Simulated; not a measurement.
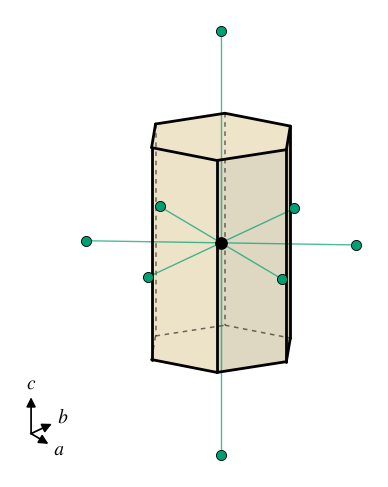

Crystal: GaP, the input geometry of an electronic-structure calculation (not necessarily at equilibrium). The Wigner–Seitz cell of the crystal's lattice, with lines to the lattice points that define its faces. The drawing is computed from the coordinates (standard cell, symmetry found to 0.002 Å).

a = 3.842 Å, b = 3.842 Å, c = 6.333 Å, α = 90.00°, β = 90.00°, γ = 120.00°; space group P6_3mc, No. 186.

> Which of Fedorov's five parallelohedra is it?

A hexagonal prism: 8 faces (6 with 4 edges, 2 with 6 edges), 18 edges, 12 vertices. Its volume is that of the primitive cell, 80.9 Å³.

> Which lattice vectors do the faces bisect?

| example | length (Å) | faces | edges of each | area (Å²) |
| --- | --- | --- | --- | --- |
| a + b | 3.84 | 6 | 4 | 14.0 |
| c | 6.33 | 2 | 6 | 12.8 |

Run time: the PBE single point behind this (16 atoms in its input) took 1.8 s (wall time) on 4 threads (processor not recorded). The program was a development build.
